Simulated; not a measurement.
**Two runs on SiC**

System: SiC (C222₁, 4 atoms in the cell).
Method of run A: DFT PBE, scalar-relativistic, plane waves, PAW, PAW set soft_1, no spin polarisation.

The structure derives from an entry of the Crystallography Open Database. Text and figures count atoms from 1; the logs count them from 0 in places.

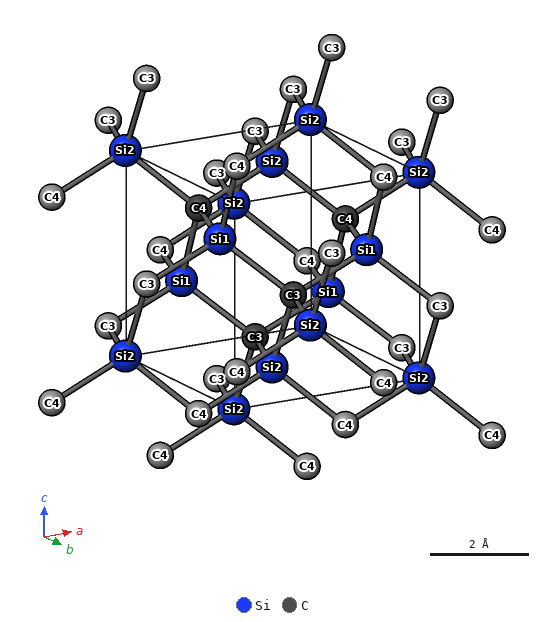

The structure as given in the input (ball-and-stick view of the cell 2 times as large as that of the calculation, set on its symmetry axes, seen at an oblique angle; neighbours outside the cell are drawn fainter; atoms are numbered from 1 in the order of the input). Near neighbours in the crystal (not all of them lie inside the picture): Si has 4 C at 1.89 to 1.91 Å; C has 4 Si at 1.89 to 1.91 Å.

### Input file, run A
```yaml
crystal:
  lattice:
    - [0.0, -2.1898271435, -2.1898271435]
    - [0.0, 2.1898271435, -2.1898271435]
    - [4.3796542871, 0.0, 0.0]
  atoms:
    - { symbol: Si, position: [0.5092929709, 0.5092929709, 0.5] }
    - { symbol: Si, position: [-0.0092929709, -0.0092929709, 0.0] }
    - { symbol: C, position: [1.0061080756, 0.4938919244, 0.25] }
    - { symbol: C, position: [0.4938919244, 0.0061080756, 0.75] }
basis:
  ecutwfc: 520.0
kpoints:
  mp_grid: { grid: [10, 10, 6] }
hamiltonian:
  xc: pbe
  pseudopotentials: { kind: paw, paw: { folder: soft_1 } }
scf:
  occupations: { method: gaussian, width: 0.05 }
output:
  forces: true
  stress: true
  eigenvalues: true
```

Command:
```bash
dft run input.yaml --threads 1 --pin off --max-ram 2048MiB --backend cpu --events-out ev --progress --plain --runs-dir out
```

Hardware: 1 thread of Arm Neoverse N1, 98 GiB of memory available, shared host.

### Output, shortened to warnings, some set-up lines, iterations and results (run A)
```
Basis set: ecut = 520 eV, 1125 PW (Γ), exchange–correlation on 48×48×72 points (8 copies of the dense FFT grid, shifted against one another)
Symmetry: 4 space group operations
k-points: 124 of 600 (time reversal used)
Initial density: superposition of atomic densities (chi_scale 0.1, normalization cell, long waves kept (reshape's long-wave potential 0.00 eV rms))
[...]
SCF iter   1: F=—  HF=-1777.210093 eV  |F-HF|=—  |Δ(HF+E_count)|=         —  Δρ=1.35e-1  dr2=9.49e0  ethr=3.10e-3  ⟨swp⟩=6.1  Hψ=10503  notcnv=0
SCF iter   2: F=—  HF=-1774.467203 eV  |F-HF|=—  |Δ(HF+E_count)|=    2.74e0  Δρ=4.94e-2  dr2=6.52e-1  ethr=3.10e-3  ⟨swp⟩=4.3  Hψ=4900  notcnv=0
SCF iter   3: F=—  HF=-1774.306683 eV  |F-HF|=—  |Δ(HF+E_count)|=   1.61e-1  Δρ=1.97e-2  dr2=8.38e-2  ethr=3.10e-3  ⟨swp⟩=2.5  Hψ=3338  notcnv=0
SCF iter   4: F=—  HF=-1774.302870 eV  |F-HF|=—  |Δ(HF+E_count)|=   3.81e-3  Δρ=1.40e-3  dr2=6.81e-4  ethr=5.24e-4  ⟨swp⟩=2.0  Hψ=2001  notcnv=0
SCF iter   5: F=—  HF=-1774.303095 eV  |F-HF|=—  |Δ(HF+E_count)|=   2.25e-4  Δρ=2.75e-4  dr2=1.20e-5  ethr=4.26e-6  ⟨swp⟩=2.2  Hψ=2433  notcnv=0
SCF iter   6: F=—  HF=-1774.303103 eV  |F-HF|=—  |Δ(HF+E_count)|=   8.45e-6  Δρ=5.63e-5  dr2=9.74e-7  ethr=7.50e-8  ⟨swp⟩=2.0  Hψ=2478  notcnv=0
SCF iter   7: F=-1774.303103 eV  HF=-1774.303103 eV  |F-HF|=1.11e-8  |Δ(HF+E_count)|=   2.54e-7  Δρ=1.11e-5  dr2=2.78e-8  ethr=6.25e-10  ⟨swp⟩=6.9  Hψ=8927  notcnv=0
SCF 1 converged in 7 iterations: F = -1774.303103 eV  dr2 = 2.78e-8
SCF converged after 7 iterations
Free energy (F): -1774.303103 eV
Harris-Foulkes:  -1774.303103 eV  (|F-HF|=1.11e-8)
Internal energy: -1774.303103 eV  (E = F + TS)
E sigma→0 (E₀):  -1774.303103 eV
Fermi energy:    9.979010 eV
--- Per-component energies (eV) ---
  E_band       = 55.036895
  E_kinetic    = 265.021528
  E_local      = -192.496733  (includes V_loc(G=0)·N_el)
  E_nonlocal   = 90.069762
  E_hartree    = 63.868472
  E_xc         = -210.771736
  E_vxc        = -216.656906  (∫ρ·V_xc dr)
  E_paw        = -1223.150995  (= ΣΔE_a)
  E_vpaw       = -18.638250  (= ΣTr[D̂ρ^β])
  E_aug_tail   = 0.000026  (compensation charges beyond the density's cutoff)
  E_ewald      = -566.843427
  E_smearing   = -0.000000  (= −TS)
  E_closure    = 0.000000  (closes the sum)
  Σ components = -1774.303103   (vs F -1774.303103, Δ=0.00e0)
--- Forces (eV/Å), atoms counted from 1 ---
  atom   1  Si     0.00000000     0.00000000     0.54468241
  atom   2  Si     0.00000000     0.00000000    -0.54468241
  atom   3  C      0.00000000     0.15389966    -0.00000000
  atom   4  C      0.00000000    -0.15389966    -0.00000000
  max |Σ_I F_I| component: 1.39e-16 eV/Å
--- Stress (GPa, compression-positive) ---
        0.069250       0.000000       0.000000
        0.000000      -0.052522       0.000000
        0.000000       0.000000      -0.134721
  P = ⅓ Tr σ = -0.0393 GPa (-0.393 kbar)
```

For run B the input was changed thus:
```diff
-  mp_grid: { grid: [10, 10, 6] }
+  mp_grid: { grid: [8, 8, 5] }
+  dispersion: d3bjatm
+  mixing: { algorithm: msr1, beta: 0.05 }
```

How does run B compare with run A?

The total energies belong to different models, so their difference says nothing on which is more stable or more accurate. The pressure goes from −0.04 to −4.03 GPa. The SCF takes 8 iterations against 7. The irreducible k-points go from 124 to 63. On the same kind of shared host run B took about 0.57 times as long.

### Output, shortened to warnings, some set-up lines, iterations and results (run B)
```
Basis set: ecut = 520 eV, 1125 PW (Γ), exchange–correlation on 48×48×72 points (8 copies of the dense FFT grid, shifted against one another)
Symmetry: 4 space group operations
k-points: 63 of 320 (time reversal used)
Initial density: superposition of atomic densities (chi_scale 0.1, normalization cell, long waves kept (reshape's long-wave potential 0.00 eV rms))
[...]
SCF iter   1: F=—  HF=-1778.326917 eV  |F-HF|=—  |Δ(HF+E_count)|=         —  Δρ=1.35e-1  dr2=9.49e0  ethr=3.10e-3  ⟨swp⟩=6.1  Hψ=5357  notcnv=0
SCF iter   2: F=—  HF=-1777.670982 eV  |F-HF|=—  |Δ(HF+E_count)|=   6.56e-1  Δρ=1.20e-1  dr2=7.42e0  ethr=3.10e-3  ⟨swp⟩=1.7  Hψ=1353  notcnv=0
SCF iter   3: F=—  HF=-1775.433746 eV  |F-HF|=—  |Δ(HF+E_count)|=    2.24e0  Δρ=2.87e-2  dr2=1.81e-1  ethr=3.10e-3  ⟨swp⟩=4.6  Hψ=2254  notcnv=0
SCF iter   4: F=—  HF=-1775.419424 eV  |F-HF|=—  |Δ(HF+E_count)|=   1.43e-2  Δρ=1.30e-2  dr2=3.70e-2  ethr=1.13e-3  ⟨swp⟩=1.2  Hψ=1219  notcnv=0
SCF iter   5: F=—  HF=-1775.419229 eV  |F-HF|=—  |Δ(HF+E_count)|=   1.94e-4  Δρ=6.13e-4  dr2=9.32e-5  ethr=2.31e-4  ⟨swp⟩=2.3  Hψ=1112  notcnv=0
SCF iter   6: F=—  HF=-1775.419360 eV  |F-HF|=—  |Δ(HF+E_count)|=   1.30e-4  Δρ=1.71e-4  dr2=7.36e-6  ethr=5.83e-7  ⟨swp⟩=2.0  Hψ=1260  notcnv=0
SCF iter   7: F=—  HF=-1775.419361 eV  |F-HF|=—  |Δ(HF+E_count)|=   9.82e-7  Δρ=2.40e-5  dr2=2.03e-7  ethr=4.60e-8  ⟨swp⟩=2.3  Hψ=1221  notcnv=0
SCF iter   8: F=-1775.419361 eV  HF=-1775.419361 eV  |F-HF|=5.10e-9  |Δ(HF+E_count)|=   3.66e-8  Δρ=4.61e-6  dr2=1.26e-8  ethr=6.25e-10  ⟨swp⟩=6.2  Hψ=4339  notcnv=0
SCF 1 converged in 8 iterations: F = -1775.419361 eV  dr2 = 1.26e-8
SCF converged after 8 iterations
Free energy (F): -1775.419361 eV
Harris-Foulkes:  -1775.419361 eV  (|F-HF|=5.10e-9)
Internal energy: -1775.419361 eV  (E = F + TS)
E sigma→0 (E₀):  -1775.419361 eV
Fermi energy:    9.979158 eV
--- Per-component energies (eV) ---
  E_band       = 55.040532
  E_kinetic    = 265.028306
  E_local      = -192.505282  (includes V_loc(G=0)·N_el)
  E_nonlocal   = 90.068341
  E_hartree    = 63.873699
  E_xc         = -210.772161
  E_vxc        = -216.657519  (∫ρ·V_xc dr)
  E_paw        = -1223.151910  (= ΣΔE_a)
  E_vpaw       = -18.639155  (= ΣTr[D̂ρ^β])
  E_aug_tail   = 0.000026  (compensation charges beyond the density's cutoff)
  E_ewald      = -566.843427
  E_disp       = -1.116953  (pairwise vdW)
  E_smearing   = -0.000000  (= −TS)
  E_closure    = -0.000000  (closes the sum)
  Σ components = -1775.419361   (vs F -1775.419361, Δ=0.00e0)
--- Forces (eV/Å), atoms counted from 1 ---
  atom   1  Si     0.00000000     0.00000000     0.54437588
  atom   2  Si     0.00000000     0.00000000    -0.54437588
  atom   3  C      0.00000000     0.15414615     0.00000000
  atom   4  C      0.00000000    -0.15414615     0.00000000
  max |Σ_I F_I| component: 2.78e-17 eV/Å
--- Stress (GPa, compression-positive) ---
       -3.937038       0.000000       0.000000
        0.000000      -4.035988       0.000000
        0.000000       0.000000      -4.118208
  P = ⅓ Tr σ = -4.0304 GPa (-40.304 kbar)
```

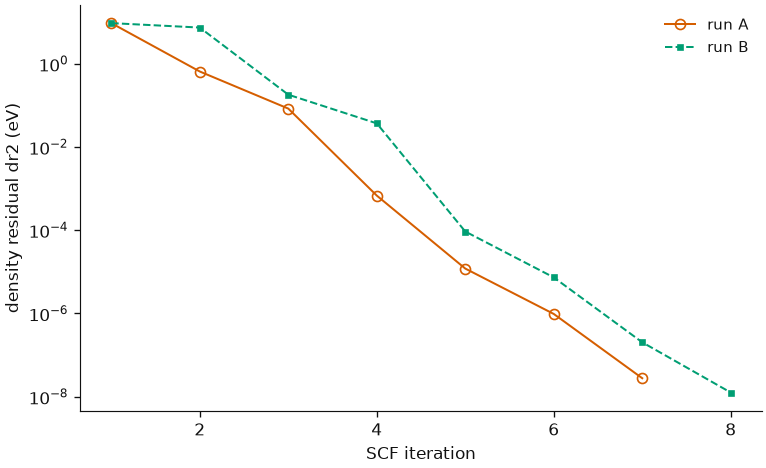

Convergence of the two runs: density residual dr2 against the SCF iteration. Run A takes 7 iterations in all, and run B takes 8.

### The two runs side by side

| quantity | run A | run B |
| --- | --- | --- |
| outcome | converged | converged |
| free energy per atom (eV) | −443.5758 | −443.8548 |
| gap on the mesh (eV) | 1.36 | 1.36 |
| pressure (GPa) | −0.04 | −4.03 |
| largest force (eV/Å) | 0.545 | 0.544 |
| SCF iterations | 7 | 8 |
| irreducible k-points | 124 | 63 |
| plane waves at Γ | 1125 | 1125 |
| wall time (shared host) | 16 s | 9.1 s |

For run B: These settings are looser than, or depart from, a standard set-up, so the numbers are not reference values for this system.
